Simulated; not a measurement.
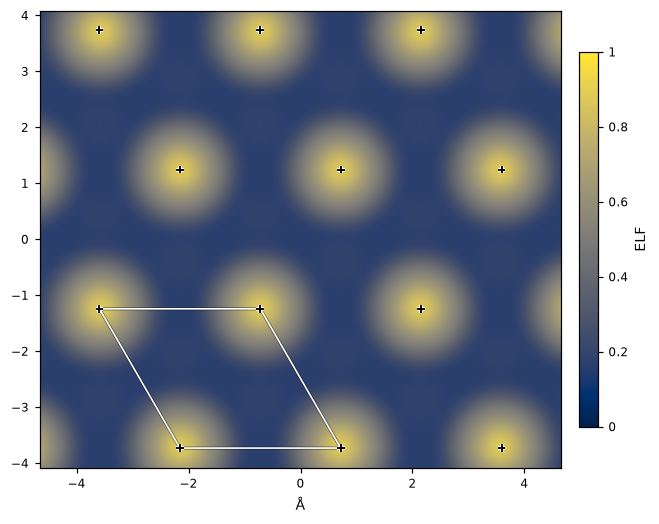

The electron localisation function on a plane through atoms (crosses mark nuclei in the plane).

The calculation used DFT, PBEsol, PAW with the program's default frozen-core files, scalar-relativistic; relaxation of cell and atoms.

Candidates:
A. Ag, a = 2.87 Å, b = 2.87 Å, c = 4.68 Å, α = 90.00°, β = 90.00°, γ = 120.00°. Space group P6₃/mmc.
B. Rb2Te, a = 8.11 Å, b = 8.11 Å, c = 8.11 Å, α = 90.00°, β = 90.00°, γ = 90.00°. Space group Fm-3m; a cell that goes back to a database of computed crystals (as listed there, or changed since), not necessarily the ambient phase.
C. SnTe, a = 5.88 Å, b = 5.88 Å, c = 5.88 Å, α = 90.00°, β = 90.00°, γ = 90.00°. Space group Fm-3m; computed pressure about 15 GPa in this cell.

Question: Which candidate gave the map?

Answer: Candidate A: Ag on the (001) plane of the conventional cell, which holds Ag. Ag–Ag (2.87 Å): the ELF is about 0.15 at the midpoint (no shared electron pair shows on this line).

Time and hardware: 3 timed runs behind this (PBEsol relaxation; inputs of 2 to 3 atoms) took 6.9 to 17 s of wall time each, on one thread of Intel Xeon 6975P-C (Granite Rapids). The hosts were shared, and the program was a development build.
